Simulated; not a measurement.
System: ZrHg3.

The calculation's input:

```
crystal:
  lattice:
    - [4.3652, 0.0, 0.0]
    - [0.0, 4.3652, 0.0]
    - [0.0, 0.0, 4.3652]
  atoms:
    - { symbol: Zr, position: [0.0, 0.0, 0.0] }
    - { symbol: Hg, position: [0.0, 0.5, 0.5] }
    - { symbol: Hg, position: [0.5, 0.0, 0.5] }
    - { symbol: Hg, position: [0.5, 0.5, 0.0] }
kpoints:
  mp_grid: { grid: [8, 8, 8] }
  band_path:
    path:
      - [0.0, 0.0, 0.0]
      - [0.0, 0.5, 0.0]
      - [0.5, 0.5, 0.0]
      - [0.0, 0.0, 0.0]
      - [0.5, 0.5, 0.5]
      - [0.0, 0.5, 0.0]
      - [0.5, 0.5, 0.5]
      - [0.5, 0.5, 0.0]
    npoints: 14
scf:
  occupations: { method: fermi_dirac, width: 0.05 }
hamiltonian:
  xc: pbe
  pseudopotentials: { kind: paw }
output:
  forces: true
  stress: true
  eigenvalues: true
  efg: { contact_densities: true }
  populations: true
  bader: true
  dos: { projected: true, de: 0.2, e_range: [-14, 8] }
  write_density: true
  write_potential: true
  elf: true
  volumetric_format: npy
```

Command:

```sh
dft run input.yaml --threads 1 --pin off --max-ram 3072MiB --backend cpu --events-out ev --progress --plain --runs-dir out
```

Below, planes, directions and counts refer to the conventional cell (a = 4.37 Å, b = 4.37 Å, c = 4.37 Å, α = 90.00°, β = 90.00°, γ = 90.00°).

Space group Pm-3m; computed pressure about 5 GPa in this cell.

All numbers below come from DFT, PBE, PAW with the program's default frozen-core files, scalar-relativistic.

What can the converged valence pseudo-density and electron localisation function tell about the bonding?

Answer. Zr–Hg (3.09 Å): the density is about 0.2 e/Å³ at the midpoint; the ELF is about 0.25 at the midpoint: no shared electron pair shows on this line.

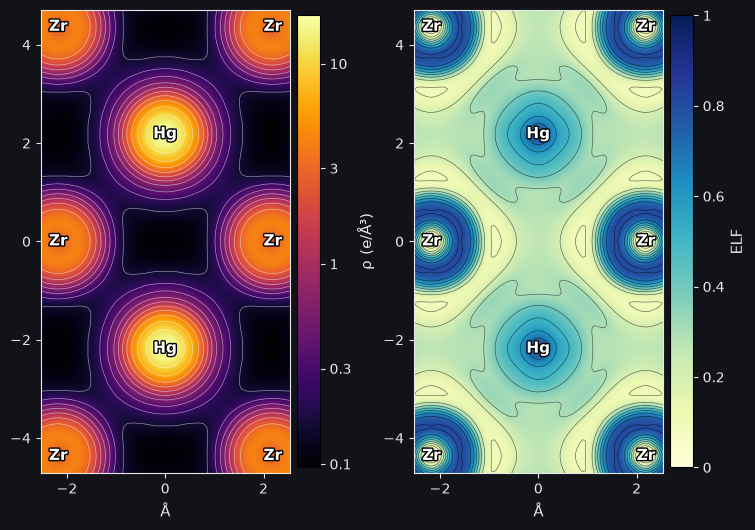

Computed valence pseudo-density and electron localisation function on the (001) plane of the conventional cell, in this order. 

In a PAW calculation such maps are meaningful between the atoms, not at the nuclei.

Run time: the run behind this (4 atoms in its input) took 29 s of wall time on one thread of Arm Neoverse V2. The host was shared with other jobs. The program was a development build.
